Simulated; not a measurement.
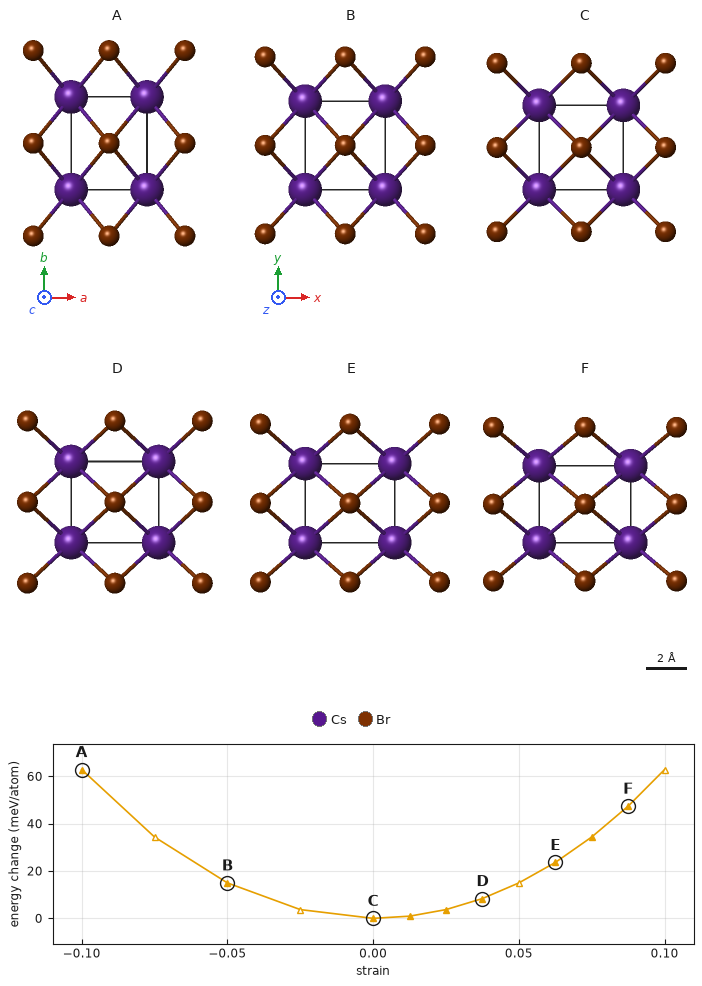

Energy scan for a crystal of CsBr (Pm-3m), in which the cell is strained along x and oppositely along y, with the atoms kept at their fractional coordinates. x, y and z are the Cartesian axes of the input. The lettered frames are marked on the plot. Hollow markers are points alike by symmetry, not computed again. A ball-and-stick model of the cell of the calculation, seen along the c axis.

Level of theory: DFT PBE, scalar-relativistic, plane waves, PAW. (plane-wave cutoff 420 eV; k-point mesh 6 × 6 × 6; occupations gaussian; smearing width 0.05 eV; no spin polarisation). Energies (free energies at the smearing named) are counted from the cell as listed in its source, which wasn't relaxed.

**Read off the main features of the energy profile.**

Of the computed points the lowest is at the strain 0.00, 0.0 meV/atom. The unrelaxed reference is under a pressure of 1.1 GPa. The distortion takes the space group from Pm-3m to Pmmm. At the strain −0.10 the cell of the drawing goes a 4.286 → 3.857 Å, b 4.286 → 4.715 Å.

Timing: 9 of the runs behind this (PBE single point; inputs of 2 atoms) took 2 to 4 s of wall time each (median 3.9 s), on one thread of Arm Neoverse V1. The hosts were shared, so the times are rough. The program was a development build.
